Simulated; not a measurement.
Ag: several calculations on one system

### Relaxation

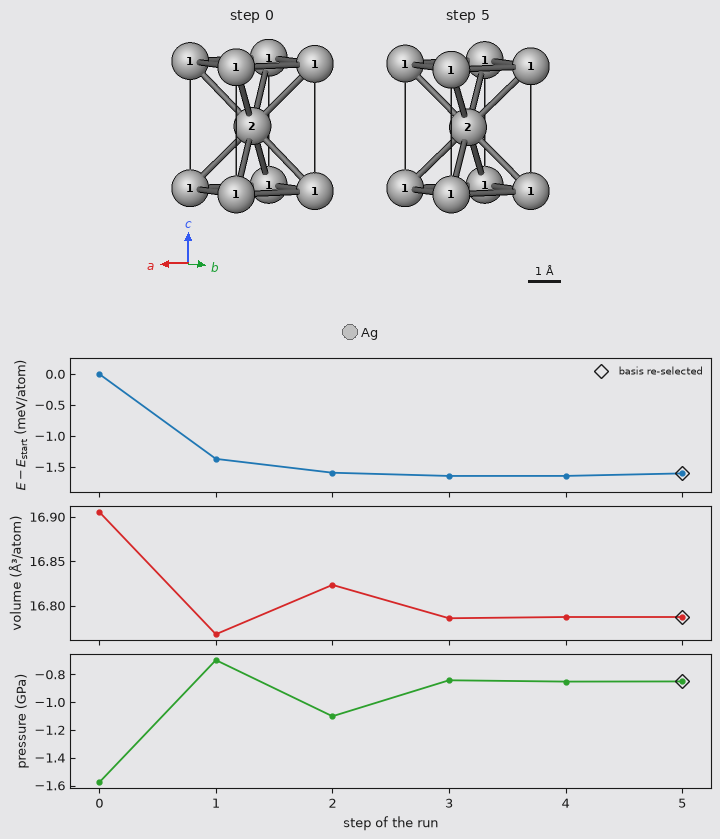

First and last geometry of a relaxation of a crystal of Ag (set up in Immm), with the history of the run. The picture is a ball-and-stick view of the cell of the calculation, reduced to other axes, seen from a free direction. Lengths and directions refer to the drawn axes.

Case: uniaxial strain along a of +3.0 %; b, c and atoms relaxed.

Level of theory: DFT PBEsol, scalar-relativistic, plane waves, PAW.

Input file:
```yaml
crystal:
  lattice:
    - [2.0880346136, 2.0880346136, 0.0]
    - [-2.0120139359, 2.0120139359, 0.0]
    - [0.0, 0.0, 4.0240278718]
  atoms:
    - { symbol: Ag, position: [0.0, 0.0, 0.0] }
    - { symbol: Ag, position: [0.5, 0.5, 0.5] }
basis:
  ecutwfc: 420
kpoints:
  mp_grid: { grid: [18, 18, 14] }
hamiltonian:
  xc: pbesol
scf:
  occupations: { method: gaussian, width: 0.1 }
output:
  forces: true
  stress: true
  eigenvalues: true
  write_density: true
  write_potential: true
  elf: true
  volumetric_format: npy
relax:
  adjacent_minimum: "off"
  f_tol: 0.008
  max_steps: 40
  cell: { stress_tol: 0.015, fix: [a, angles] }
```

Command:
```bash
dft run input.yaml --threads 1 --pin off --max-ram 2560MiB --backend cpu --events-out ev --progress --plain --runs-dir out
```

What do the curves and the structures tell?

It converged. The atoms keep their places relative to the cell (all moves are under 0.005 Å). The volume changes by −0.7 %, with a 2.845 → 2.880 Å (+1.2 %), b unchanged at 2.953 Å, c 4.024 → 3.947 Å (−1.9 %). Among the contacts that change: Ag1–Ag1 2.845 → 2.880 Å, Ag1–Ag2 2.873 → 2.855 Å. The space group, which depends on the tolerance, stays Immm (No. 71). After 4 accepted moves (5 points after the start) the energy has fallen by 1.6 meV per atom. All forces vanish by symmetry, so only the cell relaxes. The pressure goes from −1.58 to −0.85 GPa. At 1 point the geometry stayed and the basis and grid were re-selected for the new cell (energy shift of less than 0.05 meV per atom at most each time).

```tsv
step	E − E(0), meV/atom	pressure, GPa	volume, Å³/atom	note
0	0.00	-1.58	16.906	
1	-1.37	-0.70	16.768	
2	-1.59	-1.10	16.823	
3	-1.64	-0.84	16.786	
4	-1.64	-0.85	16.787	
5	-1.60	-0.85	16.787	same geometry, new basis
```

### Relaxation

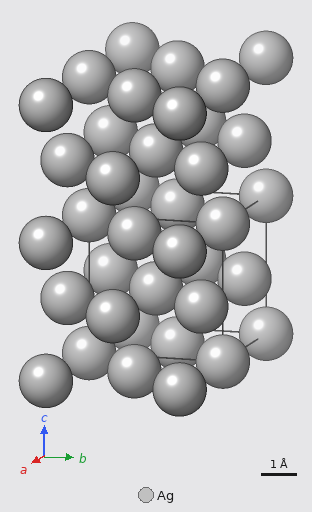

Starting structure of crystalline Ag (set up in Immm). The picture is a spheres-only view of the larger cell on standard axes (2 times the calculation's cell), repeated 2 × 1 × 2 with one cell outlined, seen slightly off an axis.

Case: uniaxial strain along a of -1.5 %; b, c and atoms relaxed.

Computed with DFT PBEsol, scalar-relativistic, plane waves, PAW.

Input file:
```yaml
crystal:
  lattice:
    - [1.9968098004, 1.9968098004, 0.0]
    - [-2.0348201392, 2.0348201392, 0.0]
    - [0.0, 0.0, 4.0696402784]
  atoms:
    - { symbol: Ag, position: [0.0, 0.0, 0.0] }
    - { symbol: Ag, position: [0.5, 0.5, 0.5] }
basis:
  ecutwfc: 420
kpoints:
  mp_grid: { grid: [18, 18, 14] }
hamiltonian:
  xc: pbesol
scf:
  occupations: { method: gaussian, width: 0.1 }
output:
  forces: true
  stress: true
  eigenvalues: true
relax:
  adjacent_minimum: "off"
  f_tol: 0.008
  max_steps: 40
  cell: { stress_tol: 0.015, fix: [a, angles] }
```

Launched with:
```bash
dft run input.yaml --threads 1 --pin off --max-ram 2560MiB --backend cpu --events-out ev --progress --plain --runs-dir out
```

> Where does the relaxation end?

The atoms keep their places relative to the cell (all moves are under 0.005 Å). The volume changes by +0.2 %, with a = b 4.032 → 4.024 Å (−0.2 %), c 4.070 → 4.094 Å (+0.6 %), γ 91.1° → 90.9°. Among the contacts that change: Ag1–Ag1 2.878 → 2.867 Å, Ag1–Ag2 2.864 → 2.870 Å. The space group, which depends on the tolerance, stays Immm (No. 71). After 3 accepted moves (4 points after the start) the energy has fallen by 0.2 meV per atom. All forces vanish by symmetry, so only the cell relaxes. Pressure: 0.93 GPa at the start and 0.66 GPa at the end. At 1 point the geometry stayed and the basis and grid were re-selected for the new cell (energy shift of less than 0.05 meV per atom at most each time).

### Series

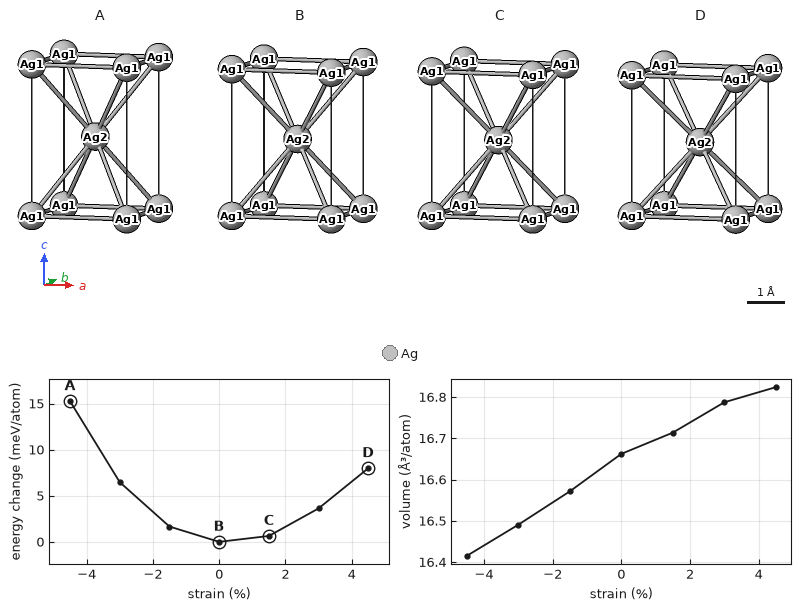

Members of a series of calculations on crystalline Ag (set up in Fm-3m), marked on the first curve. The picture is a ball-and-stick view of the cell of the calculation, seen slightly off an axis.

The calculation used DFT PBEsol, scalar-relativistic, plane waves, PAW. Settings: plane-wave cutoff 420 eV; k-point mesh 18 × 18 × 14; occupations gaussian; smearing width 0.1 eV; no spin polarisation.

### Describe the series.

Uniaxial strain along a; b, c and atoms relaxed. A (strain −4.5 %): energy change 15.3 meV/atom, volume 16.42 Å³ per atom. B (strain 0.0 %): energy change 0.0 meV/atom, volume 16.66 Å³ per atom. C (strain 1.5 %): energy change 0.6 meV/atom, volume 16.71 Å³ per atom. D (strain 4.5 %): energy change 8.0 meV/atom, volume 16.82 Å³ per atom. The rest compares A with D. Cell: a 2.738 → 2.996 Å (+9.4 %), b 2.864 → 2.890 Å (+0.9 %), c 4.186 → 3.886 Å (−7.2 %). Volume +2.5 %. Near-neighbour distances before and after: Ag–Ag 2.738 → 2.996 Å, Ag–Ag 2.882 → 2.847 Å, Ag–Ag 2.864 → 2.890 Å.

Wall times with 2 atoms in the input, where recorded: PBEsol single point, 6.1 s; PBEsol cell relaxation (6 runs), 57 to 75 s each. They ran on one thread of Intel Xeon 6975P-C (Granite Rapids). This isn't a like-for-like benchmark. The hosts were shared with other jobs. The program was a development build.
